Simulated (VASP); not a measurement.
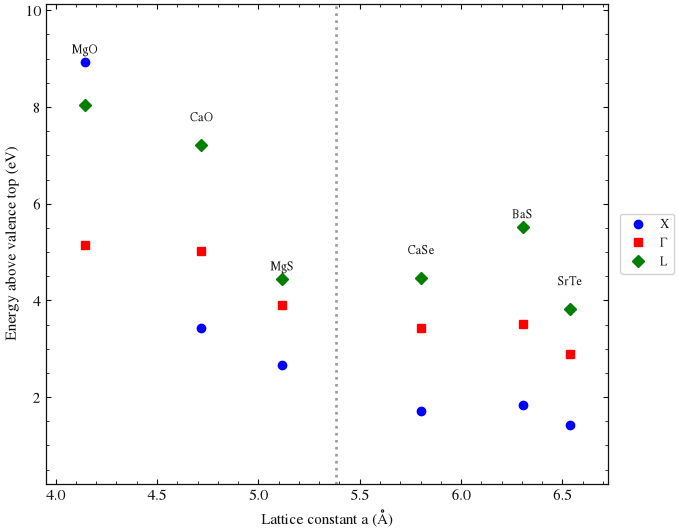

Lowest conduction level at each named k point, counted from the valence-band top at Γ, for seven rocksalt crystals against the lattice constant, each in the cell that this method relaxed. All by VASP with LDA, without spin-orbit coupling, no moments; potentials: VASP PAW LDA potentials, release 64 (Mg, O) (MgO); VASP PAW LDA potentials, release 64 (Ca_sv, O) (CaO); VASP PAW LDA potentials, release 64 (S, Mg) (MgS); VASP PAW LDA potentials, release 64 (Mg, Se) (MgSe); VASP PAW LDA potentials, release 64 (Ca_sv, Se) (CaSe); VASP PAW LDA potentials, release 64 (Ba_sv, S) (BaS); VASP PAW LDA potentials, release 64 (Te, Sr_sv) (SrTe).

| compound | a (Å) | k mesh | X (eV) | Γ (eV) | L (eV) |
| --- | --- | --- | --- | --- | --- |
| MgO | 4.143 | 12×12×12 | 8.94 | 5.15 | 8.05 |
| CaO | 4.718 | 10×10×10 | 3.43 | 5.03 | 7.22 |
| MgS | 5.118 | 8×8×8 | 2.66 | 3.89 | 4.45 |
| CaSe | 5.801 | 8×8×8 | 1.71 | 3.43 | 4.47 |
| BaS | 6.303 | 8×8×8 | 1.83 | 3.51 | 5.53 |
| SrTe | 6.535 | 8×8×8 | 1.42 | 2.90 | 3.83 |

MgSe (a = 5.384 Å, dotted line) is left out. Estimate its value at Γ.

A straight line through the other values at Γ gives 4.03 eV. The run gives 1.71 eV at X, 2.66 eV at Γ and 3.75 eV at L, so the line misses by 1.38 eV: a straight line in the lattice constant doesn't capture this level.

With the valence top at Γ, which of these have their lowest conduction level there too?

MgO (direct among these points); CaO has it at X, MgS has it at X, MgSe has it at X, CaSe has it at X, BaS has it at X and SrTe has it at X.

LDA, GGA and most meta-GGA functionals understate gaps. Spin-orbit coupling is left out, which matters for Ba, Te and Se. MgSe and BaS: the cell was derived from a database entry in an earlier step, so it needn't be the measured one.

Time and hardware: 7 timed runs behind this (LDA cell relaxation; inputs of 2 atoms) needed 10 to 63 s of wall time each (median 26 s), on one MPI rank of various AMD EPYC and Intel Xeon processors. Launch command: `mpirun -np 1 vasp_std > vasp.out`. The hosts were shared with other jobs, which can slow a run.
